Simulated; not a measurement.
Sn16S15O: geometry relaxation (part 2 of 3)

Continued. System: Sn16S15O (defect cell, 32 atoms in the cell). Method: DFT PBE, scalar-relativistic, plane waves, PAW, no spin polarisation; cutoff 420 eV, 2×2×2 k-mesh, Gaussian smearing of 0.01 eV. The structure derives from a Materials Project entry. It belongs to a series of runs on one base structure; here: O on a S site (c), charge +0, atoms relaxed at the host's cell.

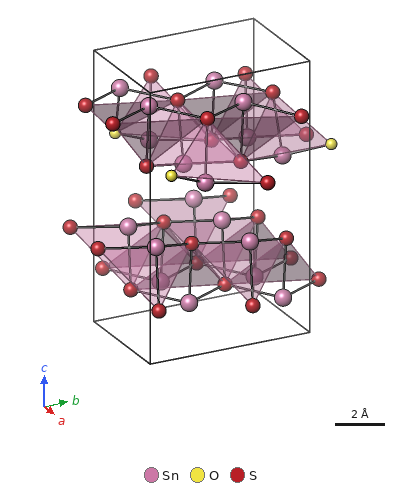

**Figure 1.** The geometry at step 5 of the log (polyhedral view of the cell of the calculation, seen slightly off an axis; polyhedra are completed across the faces of the cell).

Log, continued
```
SCF iter   1: F=—  HF=-110498.992076 eV  |F-HF|=—  |Δ(HF+E_count)|=         —  Δρ=5.63e-3  dr2=1.84e-1  ethr=6.99e-4  ⟨swp⟩=5.2  Hψ=4342  notcnv=0  defer=164
preconditioner: auto → Resta (q_TF=auto, 2.332 Å⁻¹)  ε∞=3.1  [insulator: Δε(μ)=1.226 eV  Ē_g=16.158 eV  σ=0.010 eV  W_gap=1.00  n_scr=174 (ndim 8)  ℏωp=23.2 eV  f_vac=0.001  D(μ)=0.00/eV (n_scr^D=0)  ε∞_Penn≈3.1]
SCF iter   2: F=—  HF=-110498.955626 eV  |F-HF|=—  |Δ(HF+E_count)|=   3.65e-2  Δρ=2.51e-3  dr2=2.55e-2  ethr=5.76e-5  ⟨swp⟩=2.4  Hψ=2522  notcnv=0  defer=201
SCF iter   3: F=—  HF=-110498.954159 eV  |F-HF|=—  |Δ(HF+E_count)|=   1.47e-3  Δρ=5.28e-4  dr2=1.81e-3  ethr=7.96e-6  ⟨swp⟩=2.4  Hψ=2689  notcnv=0  defer=201
SCF iter   4: F=—  HF=-110498.954455 eV  |F-HF|=—  |Δ(HF+E_count)|=   2.96e-4  Δρ=1.14e-4  dr2=1.85e-4  ethr=5.64e-7  ⟨swp⟩=2.0  Hψ=1977  notcnv=0  defer=201
iter 5 did not close the SCF: its close was put off for the readings that it lacked (scf_convergence_deferred on its scf_iter line)
SCF iter   5: F=-110498.954485 eV  HF=-110498.954487 eV  |F-HF|=2.42e-6  |Δ(HF+E_count)|=   3.25e-5  Δρ=3.16e-5  dr2=1.47e-5  ethr=5.77e-8  ⟨swp⟩=2.0  Hψ=2037  notcnv=0  defer=201
SCF iter   6: F=-110498.954492 eV  HF=-110498.954492 eV  |F-HF|=7.21e-7  |Δ(HF+E_count)|=   4.31e-6  Δρ=1.14e-5  dr2=1.19e-6  ethr=4.60e-9  ⟨swp⟩=15.4  Hψ=14020  notcnv=0
SCF 4 converged in 6 iterations: F = -110498.954492 eV  dr2 = 1.19e-6
relax step   4: F+E_penalty+E_count = -110498.95449239 eV  Δ(F+E_penalty+E_count) = -7.160e-2 eV  max|allowed force component| = 2.191e-1 eV/Å  Δτ_max = 0.2000 Å  (6 SCF iters, dr2 threshold 9.07e-5 eV, accepted)
SCF iter   1: F=—  HF=-110498.988191 eV  |F-HF|=—  |Δ(HF+E_count)|=         —  Δρ=2.42e-3  dr2=3.29e-2  ethr=1.74e-4  ⟨swp⟩=5.0  Hψ=3644  notcnv=0  defer=201
preconditioner: auto → Resta (q_TF=auto, 2.332 Å⁻¹)  ε∞=3.1  [insulator: Δε(μ)=1.256 eV  Ē_g=16.165 eV  σ=0.010 eV  W_gap=1.00  n_scr=174 (ndim 8)  ℏωp=23.2 eV  f_vac=0.002  D(μ)=0.00/eV (n_scr^D=0)  ε∞_Penn≈3.1]
SCF iter   2: F=—  HF=-110498.982434 eV  |F-HF|=—  |Δ(HF+E_count)|=   5.76e-3  Δρ=1.16e-3  dr2=6.57e-3  ethr=1.03e-5  ⟨swp⟩=2.8  Hψ=3112  notcnv=0  defer=201
SCF iter   3: F=—  HF=-110498.982639 eV  |F-HF|=—  |Δ(HF+E_count)|=   2.05e-4  Δρ=2.37e-4  dr2=4.11e-4  ethr=2.05e-6  ⟨swp⟩=2.0  Hψ=2011  notcnv=0  defer=201
SCF iter   4: F=—  HF=-110498.982702 eV  |F-HF|=—  |Δ(HF+E_count)|=   6.32e-5  Δρ=4.40e-5  dr2=2.59e-5  ethr=1.29e-7  ⟨swp⟩=2.0  Hψ=2615  notcnv=0  defer=201
iter 5 did not close the SCF: its close was put off for the readings that it lacked (scf_convergence_deferred on its scf_iter line)
SCF iter   5: F=-110498.982709 eV  HF=-110498.982710 eV  |F-HF|=4.09e-7  |Δ(HF+E_count)|=   8.02e-6  Δρ=1.44e-5  dr2=3.12e-6  ethr=8.11e-9  ⟨swp⟩=2.0  Hψ=2615  notcnv=0  defer=201
SCF iter   6: F=-110498.982711 eV  HF=-110498.982711 eV  |F-HF|=4.47e-8  |Δ(HF+E_count)|=   1.18e-6  Δρ=4.97e-6  dr2=4.23e-7  ethr=9.74e-10  ⟨swp⟩=15.8  Hψ=12698  notcnv=0
SCF 5 converged in 6 iterations: F = -110498.982711 eV  dr2 = 4.23e-7
relax step   5: F+E_penalty+E_count = -110498.98271091 eV  Δ(F+E_penalty+E_count) = -2.822e-2 eV  max|allowed force component| = 5.173e-2 eV/Å  Δτ_max = 0.0750 Å  (6 SCF iters, dr2 threshold 7.91e-6 eV, accepted)
SCF iter   1: F=—  HF=-110498.985588 eV  |F-HF|=—  |Δ(HF+E_count)|=         —  Δρ=5.26e-4  dr2=1.87e-3  ethr=8.57e-6  ⟨swp⟩=4.0  Hψ=3446  notcnv=0  defer=201
preconditioner: auto → Resta (q_TF=auto, 2.332 Å⁻¹)  ε∞=3.1  [insulator: Δε(μ)=1.254 eV  Ē_g=16.163 eV  σ=0.010 eV  W_gap=1.00  n_scr=174 (ndim 8)  ℏωp=23.2 eV  f_vac=0.002  D(μ)=0.00/eV (n_scr^D=0)  ε∞_Penn≈3.1]
SCF iter   2: F=—  HF=-110498.985329 eV  |F-HF|=—  |Δ(HF+E_count)|=   2.59e-4  Δρ=2.70e-4  dr2=3.92e-4  ethr=5.85e-7  ⟨swp⟩=2.2  Hψ=2968  notcnv=0  defer=201
SCF iter   3: F=—  HF=-110498.985330 eV  |F-HF|=—  |Δ(HF+E_count)|=   1.21e-6  Δρ=6.22e-5  dr2=3.36e-5  ethr=1.23e-7  ⟨swp⟩=2.0  Hψ=1771  notcnv=0  defer=201
SCF iter   4: F=—  HF=-110498.985782 eV  |F-HF|=—  |Δ(HF+E_count)|=   4.52e-4  Δρ=1.12e-5  dr2=1.87e-6  ethr=1.05e-8  ⟨swp⟩=2.0  Hψ=1847  notcnv=0  defer=201
SCF iter   5: F=—  HF=-110498.985782 eV  |F-HF|=—  |Δ(HF+E_count)|=   4.74e-7  Δρ=4.08e-6  dr2=2.48e-7  ethr=5.85e-10  ⟨swp⟩=3.0  Hψ=2615  notcnv=0  defer=201
SCF iter   6: F=-110498.985782 eV  HF=-110498.985782 eV  |F-HF|=7.42e-9  |Δ(HF+E_count)|=   8.51e-8  Δρ=1.11e-6  dr2=1.25e-8  ethr=3.13e-11  ⟨swp⟩=16.1  Hψ=11054  notcnv=0
SCF 6 converged in 6 iterations: F = -110498.985782 eV  dr2 = 1.25e-8
relax step   6: F+E_penalty+E_count = -110498.98578237 eV  Δ(F+E_penalty+E_count) = -3.071e-3 eV  max|allowed force component| = 2.145e-2 eV/Å  Δτ_max = 0.0171 Å  (6 SCF iters, accepted)
SCF converged after 6 iterations
Free energy (F): -110498.985782 eV
Harris-Foulkes:  -110498.985782 eV  (|F-HF|=7.42e-9)
Internal energy: -110498.985782 eV  (E = F + TS)
E sigma→0 (E₀):  -110498.985782 eV
Fermi energy:    7.843470 eV
--- Per-component energies (eV) ---
  E_band       = -1902.680190
  E_kinetic    = 4725.743923
  E_local      = -18728.556939  (includes V_loc(G=0)·N_el)
  E_nonlocal   = -46.678042
  E_hartree    = 10405.253614
  E_xc         = -7653.293801
  E_vxc        = -2938.634630  (∫ρ·V_xc dr)
  E_paw        = -75301.275753  (= ΣΔE_a)
  E_vpaw       = -5725.064713  (= ΣTr[D̂ρ^β])
  E_aug_tail   = 0.002390  (compensation charges beyond the density's cutoff)
  E_ewald      = -23900.181175
  E_smearing   = -0.000000  (= −TS)
  E_closure    = 0.000000  (closes the sum)
  Σ components = -110498.985782   (vs F -110498.985782, Δ=0.00e0)
--- Forces (eV/Å), atoms counted from 1 ---
  atom   1  Sn     0.00892658    -0.00062550    -0.00133214
  atom   2  Sn     0.00985934     0.00002111     0.00195512
  atom   3  Sn     0.00094052     0.00142322    -0.00032418
  atom   4  Sn     0.00137945    -0.00224447    -0.00062334
  atom   5  Sn     0.00570138     0.00726689     0.00488890
  atom   6  Sn     0.00330904     0.00213565    -0.01551752
  atom   7  Sn     0.00231885     0.00040791    -0.01456742
  atom   8  Sn     0.00584390    -0.00794683     0.00278987
  atom   9  Sn     0.00513567     0.00058520     0.00133636
  atom  10  Sn     0.00158396    -0.00446279     0.00037749
  atom  11  Sn     0.00117910     0.00431615     0.00003373
  atom  12  Sn     0.00388382    -0.00100624     0.00046311
  atom  13  Sn    -0.00908794     0.00003098     0.00018910
  atom  14  Sn    -0.01148378     0.00136274    -0.00380602
  atom  15  Sn     0.00352433     0.00031112     0.00470446
  atom  16  Sn     0.00282072    -0.00050960     0.00224939
  atom  17  O      0.01062180    -0.00033723     0.02145040
  atom  18  S     -0.00271600    -0.00019186     0.00730553
  atom  19  S     -0.00217318     0.01213661     0.00049191
  atom  20  S     -0.00216456    -0.01220698     0.00138064
  atom  21  S     -0.00223299     0.00066725    -0.00008850
  atom  22  S      0.00242526    -0.00049993     0.00195822
  atom  23  S      0.00314921     0.00023119     0.00197740
  atom  24  S     -0.00254829    -0.00049826     0.00129081
  atom  25  S     -0.00766812     0.00093715    -0.00266188
  atom  26  S     -0.01130531     0.00861701    -0.00647038
  atom  27  S     -0.01081982    -0.00915519    -0.00651426
  atom  28  S     -0.00747545    -0.00062417    -0.00222679
  atom  29  S     -0.00144890     0.00015955    -0.00294266
  atom  30  S      0.00238619    -0.00010927     0.00144454
  atom  31  S     -0.00167358    -0.00194350     0.00050378
  atom  32  S     -0.00218305     0.00175016     0.00028255
  max |Σ_I F_I| component: 8.17e-6 eV/Å
--- Band table (eV; the first three rows and the last of 8) ---
  k-point 0: bands = ["-14.1124", "-13.9347", "-13.9235", "-13.9220", "-13.9201", "-13.9185", "-13.9152", "-13.9148", "-13.9128", "-13.9123", "-13.9100", "-13.9085", "-13.9070", "-13.9049", "-13.9042", "-13.9013", "-13.9012", "-13.8998", "-13.8971", "-13.8943", "-13.8926", "-13.8916", "-13.8901", "-13.8884", "-13.8875", "-13.8863", "-13.8829", "-13.8826", "-13.8819", "-13.8815", "-13.8796", "-13.8787", "-13.8774", "-13.8773", "-13.8763", "-13.8722", "-13.8708", "-13.8693", "-13.8689", "-13.8669",
      "-13.8666", "-13.8652", "-13.8650", "-13.8626", "-13.8612", "-13.8601", "-13.8580", "-13.8567", "-13.8559", "-13.8537", "-13.8520", "-13.8499", "-13.8484", "-13.8454", "-13.8442", "-13.8439", "-13.8435", "-13.8417", "-13.8400", "-13.8389", "-13.8379", "-13.8360", "-13.8338", "-13.8330", "-13.8314", "-13.8304", "-13.8290", "-13.8267", "-13.8247", "-13.8223", "-13.8222", "-13.8181", "-13.8167", "-13.8094", "-13.8080", "-13.8072", "-13.8063", "-13.8043", "-13.7776", "-13.7615",
      "-10.4686", "-6.1339", "-5.8346", "-5.1563", "-5.1534", "-5.1362", "-5.1146", "-5.0585", "-5.0501", "-5.0064", "-5.0000", "-4.9779", "-4.9740", "-4.9440", "-4.9369", "-4.6497", "-0.1347", "-0.1080", "0.0082", "0.0629", "0.1350", "0.1618", "0.2191", "0.3949", "0.4065", "0.8279", "0.8844", "0.9067", "1.0054", "1.1072", "2.0730", "2.6087", "2.6955", "3.0745", "3.1775", "3.2869", "3.2992", "3.4691", "3.5139", "3.6174",
      "3.6205", "3.6392", "3.8629", "3.8893", "3.9770", "4.0263", "4.1112", "4.1867", "4.2681", "4.3000", "4.3406", "4.3576", "4.5676", "4.6906", "4.7659", "4.9360", "4.9727", "5.0301", "5.1183", "5.1366", "5.1813", "5.2974", "5.3119", "5.3664", "5.4857", "5.7918", "5.8386", "5.8739", "5.9614", "6.0759", "6.2520", "6.2677", "6.3857", "6.4010", "6.4419", "6.5002", "6.5518", "6.5731", "6.6470", "6.8359",
      "8.5010", "8.6708", "8.7578", "8.7910", "8.8093", "9.0212", "9.0371", "9.1175", "9.2078", "9.6633", "9.7953", "9.9942", "10.1184", "10.2163", "10.2372", "10.2996", "10.4395", "10.4766", "10.5165", "10.5773", "10.6831", "10.9490", "11.0104", "11.0902", "11.1009", "11.2363", "11.2860", "11.4018", "11.4299", "11.5978", "11.6800", "11.7202"]
  k-point 1: bands = ["-14.1124", "-13.9344", "-13.9229", "-13.9214", "-13.9197", "-13.9194", "-13.9166", "-13.9149", "-13.9132", "-13.9123", "-13.9100", "-13.9083", "-13.9075", "-13.9043", "-13.9040", "-13.9016", "-13.9011", "-13.9000", "-13.8969", "-13.8945", "-13.8929", "-13.8911", "-13.8908", "-13.8875", "-13.8873", "-13.8861", "-13.8839", "-13.8817", "-13.8815", "-13.8813", "-13.8811", "-13.8790", "-13.8777", "-13.8766", "-13.8761", "-13.8721", "-13.8700", "-13.8693", "-13.8685", "-13.8667",
      "-13.8661", "-13.8657", "-13.8655", "-13.8625", "-13.8617", "-13.8595", "-13.8586", "-13.8572", "-13.8562", "-13.8534", "-13.8515", "-13.8497", "-13.8477", "-13.8474", "-13.8445", "-13.8431", "-13.8429", "-13.8418", "-13.8400", "-13.8395", "-13.8378", "-13.8366", "-13.8351", "-13.8340", "-13.8316", "-13.8301", "-13.8271", "-13.8267", "-13.8254", "-13.8224", "-13.8204", "-13.8184", "-13.8171", "-13.8094", "-13.8080", "-13.8073", "-13.8062", "-13.8040", "-13.7777", "-13.7615",
      "-10.4686", "-6.0887", "-5.9152", "-5.1520", "-5.1494", "-5.1370", "-5.1052", "-5.0378", "-5.0377", "-5.0245", "-5.0025", "-4.9719", "-4.9641", "-4.9401", "-4.8108", "-4.7927", "0.0116", "0.0916", "0.0948", "0.1021", "0.1269", "0.1491", "0.2169", "0.2473", "0.4228", "0.5722", "0.7903", "0.8131", "0.8729", "0.8926", "2.4761", "2.5518", "3.0916", "3.1029", "3.1551", "3.2579", "3.3663", "3.3742", "3.4054", "3.4205",
      "3.4761", "3.4834", "3.8688", "4.0008", "4.2028", "4.3635", "4.3689", "4.4020", "4.4053", "4.4572", "4.5455", "4.6591", "4.7186", "4.7374", "4.8010", "4.8785", "4.9098", "4.9568", "5.0238", "5.0420", "5.0873", "5.1259", "5.2471", "5.2551", "5.3643", "5.3911", "5.7599", "5.7918", "5.8754", "5.9330", "6.0572", "6.1338", "6.1765", "6.2027", "6.2470", "6.2717", "6.3055", "6.3612", "6.7233", "6.7758",
      "8.8395", "8.9218", "8.9459", "9.0440", "9.4764", "9.7643", "9.8221", "9.8641", "9.8720", "9.9361", "9.9686", "9.9724", "10.0244", "10.0553", "10.0823", "10.1488", "10.1675", "10.4047", "10.4745", "10.6038", "10.6647", "10.7682", "10.8580", "10.8648", "10.9013", "11.0673", "11.0958", "11.1871", "11.1960", "11.2425", "11.2480", "11.2820"]
  k-point 2: bands = ["-14.1125", "-13.9347", "-13.9258", "-13.9235", "-13.9207", "-13.9187", "-13.9158", "-13.9145", "-13.9116", "-13.9109", "-13.9097", "-13.9089", "-13.9072", "-13.9053", "-13.9025", "-13.9020", "-13.8997", "-13.8989", "-13.8971", "-13.8956", "-13.8945", "-13.8919", "-13.8897", "-13.8885", "-13.8865", "-13.8852", "-13.8848", "-13.8827", "-13.8824", "-13.8816", "-13.8785", "-13.8784", "-13.8766", "-13.8763", "-13.8762", "-13.8739", "-13.8712", "-13.8700", "-13.8692", "-13.8671",
      "-13.8665", "-13.8649", "-13.8638", "-13.8623", "-13.8609", "-13.8593", "-13.8584", "-13.8578", "-13.8543", "-13.8540", "-13.8519", "-13.8493", "-13.8477", "-13.8466", "-13.8444", "-13.8434", "-13.8433", "-13.8422", "-13.8399", "-13.8388", "-13.8376", "-13.8354", "-13.8350", "-13.8328", "-13.8321", "-13.8292", "-13.8273", "-13.8271", "-13.8247", "-13.8231", "-13.8200", "-13.8194", "-13.8186", "-13.8099", "-13.8076", "-13.8071", "-13.8060", "-13.8044", "-13.7778", "-13.7615",
      "-10.4684", "-5.8198", "-5.7892", "-5.5999", "-5.5207", "-5.3693", "-5.3055", "-5.1632", "-5.0396", "-4.8952", "-4.8517", "-4.8277", "-4.8258", "-4.7890", "-4.6693", "-4.6060", "-0.3016", "-0.2190", "-0.1559", "-0.0899", "0.4167", "0.4611", "0.5848", "0.6331", "0.7053", "0.7171", "0.7745", "0.8832", "1.3346", "1.3383", "1.4890", "1.5765", "2.6577", "2.6994", "2.8197", "2.9096", "3.1197", "3.2793", "3.5360", "3.7096",
      "3.7728", "3.8313", "3.9022", "3.9236", "4.0069", "4.0763", "4.1471", "4.1798", "4.3393", "4.3435", "4.4162", "4.5158", "4.5938", "4.6404", "4.7664", "5.0594", "5.0621", "5.1487", "5.1547", "5.1991", "5.2824", "5.3232", "5.3872", "5.4070", "5.4941", "5.6118", "5.6714", "5.7047", "5.9073", "6.1179", "6.2849", "6.3995", "6.4732", "6.5359", "6.5902", "6.6356", "6.8630", "6.9397", "7.0344", "7.2160",
      "8.5702", "8.6862", "8.7313", "8.8522", "8.9358", "8.9821", "9.1744", "9.2307", "9.7084", "9.8175", "9.8681", "9.8973", "10.0274", "10.0365", "10.1565", "10.1924", "10.2190", "10.2984", "10.3080", "10.3834", "10.3922", "10.4973", "10.5801", "10.6128", "10.8745", "10.9069", "11.0178", "11.1737", "11.2148", "11.5119", "11.6615", "11.6621"]
```

The PBE relaxation behind this (32 atoms in its input) needed 2.1 min (wall time) on 4 threads of virtual AMD Turin (Zen 5), with a peak memory of 3.7 GiB. Command: `dft run input.yaml --threads 4 --pin off --max-ram 10240MiB --backend cpu --events-out ev --progress --plain --runs-dir out`. The machine was shared, so the time is rough. The program was a development build.
